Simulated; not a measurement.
La2Ni4Ge3P

Space group P4mm; computed without spin polarisation. The cell comes from a database of computed structures, not from a measurement.

Input

```
crystal:
  lattice:
    - [4.159826, 0.0, 0.0]
    - [0.0, 4.159826, 0.0]
    - [0.0, 0.0, 9.817086]
  atoms:
    - { symbol: La, position: [0.0, 0.0, 0.005548] }
    - { symbol: La, position: [0.5, 0.5, 0.497398] }
    - { symbol: Ni, position: [0.0, 0.5, 0.241869] }
    - { symbol: Ni, position: [0.5, 0.0, 0.752402] }
    - { symbol: Ni, position: [0.5, 0.0, 0.241869] }
    - { symbol: Ni, position: [0.0, 0.5, 0.752402] }
    - { symbol: Ge, position: [0.0, 0.0, 0.633119] }
    - { symbol: Ge, position: [0.0, 0.0, 0.367466] }
    - { symbol: Ge, position: [0.5, 0.5, 0.86814] }
    - { symbol: P, position: [0.5, 0.5, 0.139786] }
basis:
  ecutwfc: 420
  fft_grid_basis: typed
kpoints:
  mp_grid: { grid: [8, 8, 4] }
hamiltonian:
  xc: pbe
  pseudopotentials: { kind: paw }
scf:
  occupations: { method: gaussian, width: 0.05 }
output:
  forces: true
  stress: true
  eigenvalues: true
  bader: true
  write_density: true
  volumetric_format: npy
  elf: true
```

Launched as:

```sh
dft run input.yaml --threads 2 --pin off --max-ram 4096MiB --backend cpu --events-out ev --progress --plain --runs-dir out
```

The picture shows the conventional cell (a = 4.16 Å, b = 4.16 Å, c = 9.82 Å, α = 90.00°, β = 90.00°, γ = 90.00°).

These are results of an electronic-structure code, DFT PBE, scalar-relativistic, plane waves, PAW, not measurements.

Question: Predict the deformation density (crystal less neutral atoms): where will charge gather?

Answer: Ni–P (2.31 Å): Δρ is +0.06 e/Å³ at the midpoint.
Ge–Ni (2.37 Å): Δρ is +0.05 e/Å³ at the midpoint.
Ge–Ge (2.61 Å): Δρ is +0.05 e/Å³ at the midpoint.
Ge–P (2.67 Å): Δρ is +0.04 e/Å³ at the midpoint.
Over the whole cell, outside the masked cores, the largest gain, 0.06 e/Å³, lies 1.0 Å from a phosphorus nucleus and 1.3 Å from a nickel one, and the largest loss, 0.08 e/Å³, lies 0.9 Å from a phosphorus nucleus.
In all about 0.13 e an atom is rearranged against the free atoms.
Bader charges: La +1.46, Ni −0.32 to −0.17, Ge −0.43 to −0.29 and P −0.81 e.

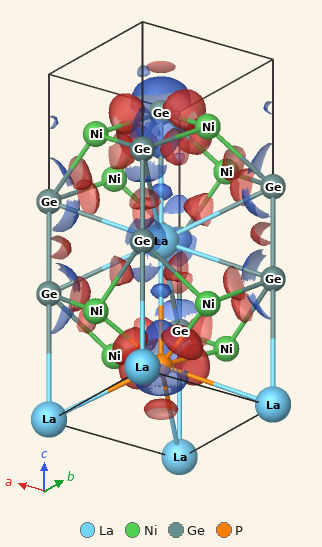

Computed deformation density: red surfaces at +0.03 and blue ones at −0.03 e/Å³, in the conventional cell seen at an oblique angle (the regions close to the nuclei are left out).

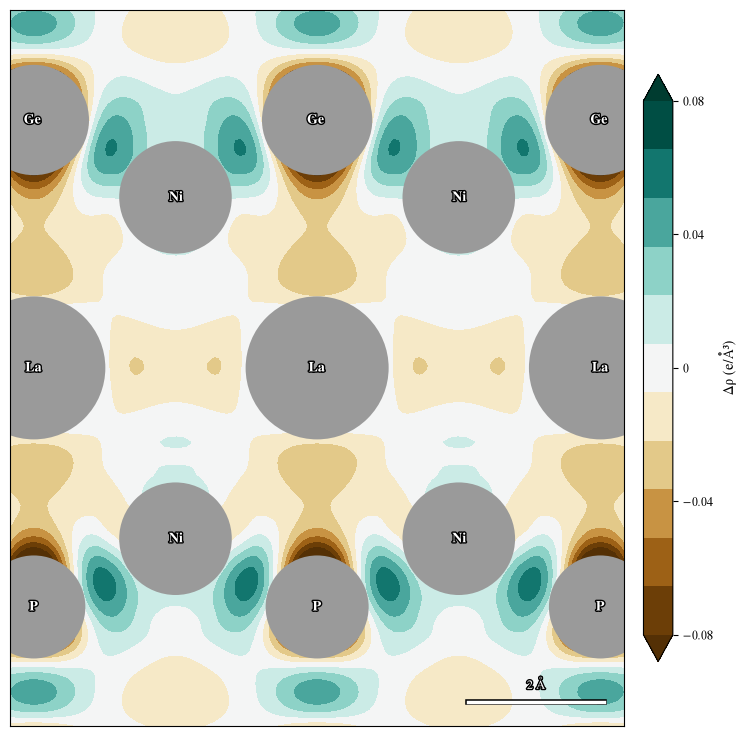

Computed deformation density: a map on the (010) plane of the conventional cell, with grey discs over the atomic cores.

Cores are masked to 1.0 Å (La), 0.8 Å (Ni), 0.8 Å (Ge) and 0.8 Å (P).

In a PAW calculation such maps are meaningful between the atoms, not at the nuclei.

The run took 2.9 min on 2 threads of Arm Neoverse N1, on a shared host, peak memory 0.78 GiB.
